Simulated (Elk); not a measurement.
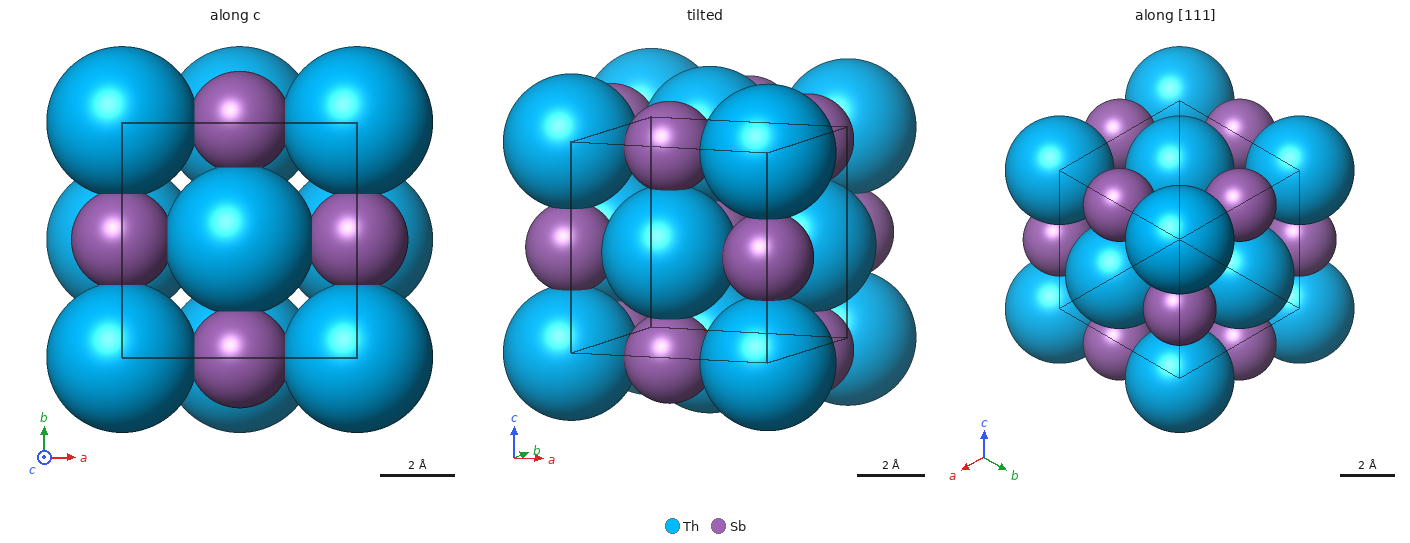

Shown here is a space-filling view of the crystal, taken along the c axis, slightly off an axis and along [111]. The conventional unit cell is drawn as a box.

The cell is given by a = 6.381 Å, b = 6.381 Å, c = 6.381 Å, α = 90.00°, β = 90.00°, γ = 90.00°.

The composition is ThSb.

Q: Lattice type?

A: Face-centred cubic.

Q: State the space group and its number.

A: Fm-3m (No. 225), with Th on 4a and Sb on 4b.

Q: To which structure type does it belong?

A: Rock salt (NaCl type).

The cell started as a structure as deposited in the Crystallography Open Database. The cell was then strained or its atoms displaced on purpose. Elk was used for an electronic-structure calculation on it.

The Elk run behind this (2 atoms in its input) took 47 s on one thread (processor not recorded).
